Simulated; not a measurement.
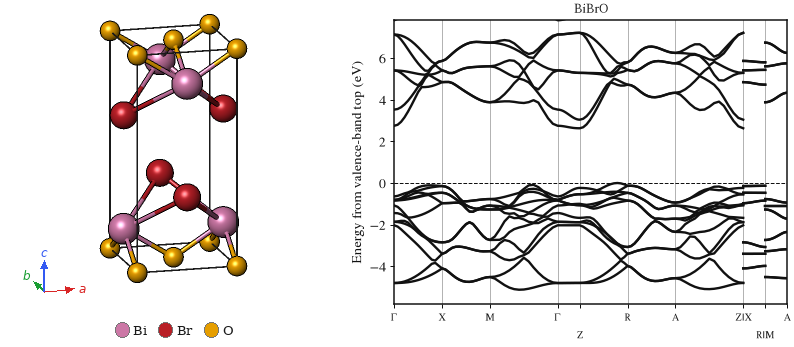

Band structure, beside the structure. Energies are counted from the top of the valence band.

Input of the run:

```
crystal:
  lattice:
    - [3.9257399149, 0.0, 0.0]
    - [0.0, 3.9257399149, 0.0]
    - [0.0, 0.0, 8.5261068141]
  atoms:
    - { symbol: Bi, position: [0.0, 0.5, 0.1462333572] }
    - { symbol: Bi, position: [0.5, 0.0, 0.8537666428] }
    - { symbol: Br, position: [0.0, 0.5, 0.6682767754] }
    - { symbol: Br, position: [0.5, 0.0, 0.3317232246] }
    - { symbol: O, position: [0.0, 0.0, 0.0] }
    - { symbol: O, position: [0.5, 0.5, 0.0] }
basis:
  ecutwfc: 500
kpoints:
  mp_grid: { grid: [6, 6, 4] }
  band_path:
    path:
      - [[0.0, 0.0, 0.0], [0.0, 0.5, 0.0], [0.5, 0.5, 0.0], [0.0, 0.0, 0.0], [0.0, 0.0, 0.5], [0.0, 0.5, 0.5], [0.5, 0.5, 0.5], [0.0, 0.0, 0.5]]
      - [[0.0, 0.5, 0.0], [0.0, 0.5, 0.5]]
      - [[0.5, 0.5, 0.0], [0.5, 0.5, 0.5]]
    npoints: 14
hamiltonian:
  xc: r2scan
scf:
  occupations: { method: gaussian, width: 0.02 }
  n_extra_bands: 15
output:
  forces: true
  stress: true
  eigenvalues: true
  populations: true
  dos: { projected: true, de: 0.02, nscf_kmesh: { grid: [9, 9, 6] } }
  bader: true
  write_density: true
  write_potential: true
  elf: true
  volumetric_format: npy
```

Command:
```bash
dft run input.yaml --threads 1 --pin off --max-ram 2560MiB --backend cpu --events-out ev --progress --plain --runs-dir out
```

Q: Is there a gap? Give its size, its kind and where the band edges lie.

A: The bands leave a gap. The gap along this path is 2.63 eV and indirect, from the valence-band top between Z and R to the conduction-band bottom at Z; the smallest direct gap is 2.87 eV, at Z.

Q: How much do the top valence band and the lowest conduction band disperse along the path?

A: The top valence band spans 0.9 eV and the lowest conduction band 2.2 eV.

Spin-orbit coupling is left out, which matters for Bi.

Cost: a run of the r2SCAN single point behind this (6 atoms in its input) took 2.2 min (wall time) on one thread of Intel Xeon Platinum 8488C (Sapphire Rapids). The host was shared, so the time is rough. The program was a development build.
